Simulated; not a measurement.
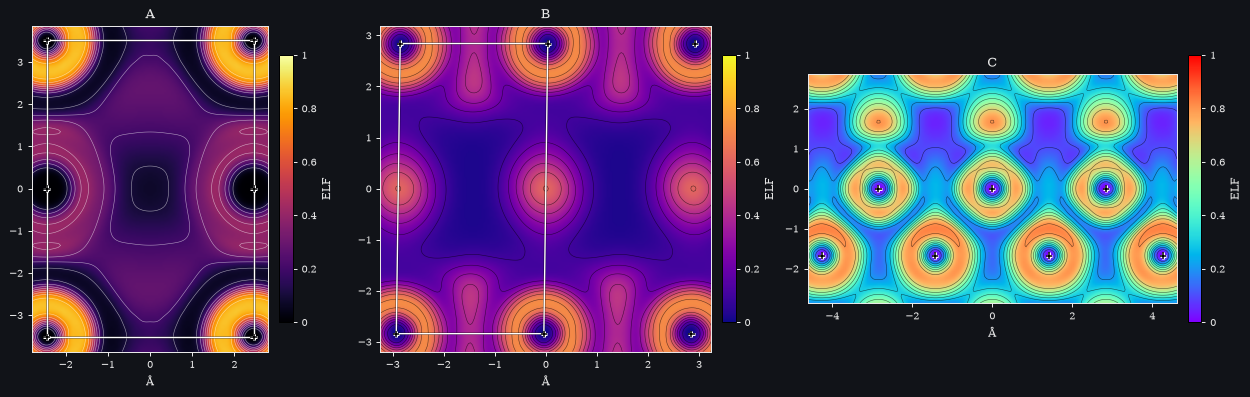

The electron localisation function of 3 systems, each on a plane through atoms (crosses mark nuclei in the plane).

Method: DFT, LDA, PAW with the program's default frozen-core files, scalar-relativistic.

System 1: WN₂, the (100) plane of the conventional cell. Space group P-1; changed on purpose from its base cell (equal xy, yz and zx shear strains of +2 %, PAW files); not relaxed (largest force 0.4 eV/Å); computed pressure about −28 GPa in this cell.

System 2: TaN, the (110) plane of the conventional cell. Space group P-6m2; computed pressure about 3 GPa in this cell.

System 3: SrPb₃, the (011) plane of the conventional cell. Space group P4/mmm; changed on purpose from its base cell (equal xx and yy strain of -1 %, PAW files).

### Match each panel to its system.

Panel A is system 3, SrPb₃: the plane holds Sr and Pb. Sr–Pb (3.51 Å): the ELF is about 0.20 at the midpoint and 0.05 at its lowest between the atoms: no shared electron pair shows on this line. Panel B is system 1, WN₂: the plane holds W. W–W (2.89 Å): the ELF is about 0.40 at the midpoint. Panel C is system 2, TaN: the plane holds Ta and N. Ta–N (2.20 Å): the ELF peaks at about 0.80 in the valence shell of N, 0.7 Å from its nucleus, and is about 0.20 at the midpoint (no shared electron pair shows on this line).

Time and hardware: 3 timed runs behind this (inputs of 2 to 4 atoms) took 6.6 to 49 s of wall time each, on one thread of Intel Xeon 6975P-C (Granite Rapids) or Intel Xeon Platinum 8259CL (Skylake/Cascade Lake). Launch command of the longest: `dft run input.yaml --threads 1 --pin off --max-ram 4096MiB --backend cpu --events-out ev --progress --plain --runs-dir out`. The hosts were shared with other jobs. The program was a development build.
